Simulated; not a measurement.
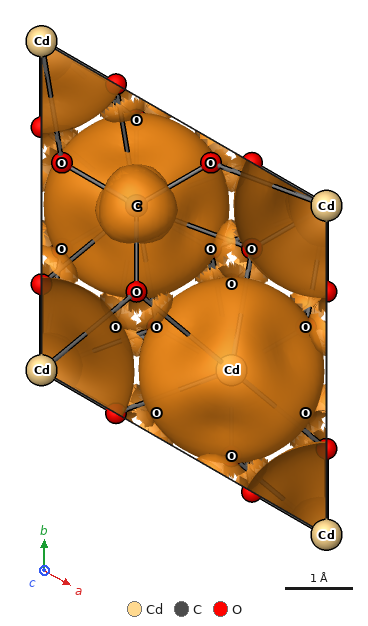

Figure 1: CdCO3. Where the extra electron sits when 1 electron is added to the 10-atom cell of the calculation (uniform compensating background, atoms fixed); the change of density for each carrier, counted positive where the carrier is: orange surfaces at +0.015, none at −0.015 1/Å³, in the conventional cell seen along the c axis (the regions close to the nuclei are left out). Cores are masked to 0.9 Å (Cd), 0.6 Å (C) and 0.6 Å (O).

Space group R-3c; the calculation finds a residual pressure of about 6 GPa at this fixed cell.

Computed with an electronic-structure code, DFT PBE, scalar-relativistic, plane waves, PAW.

Core electrons are frozen (PAW), so the fields are smoothed inside the atomic spheres.

**Describe the change of density.**

Summed over atomic cells sized by the Bader volumes, the added electron divides as O about 55 %, Cd about 35 % and C about 10 %; the most favoured element is Cd, which fills 25 % of the volume. Over the whole cell, outside the cores, it is densest 0.7 Å from a carbon nucleus and 1.4 Å from an oxygen one. The counter-flow of charge adds up to under 0.1 e for each carrier. These are shares of the net change, screening included; the states that take the carrier can be more concentrated. This is very heavy doping, far beyond the dilute limit.

Run times: 42 s (electron) and 40 s (base cell), on 2 threads of Arm Neoverse V2, on a shared host.
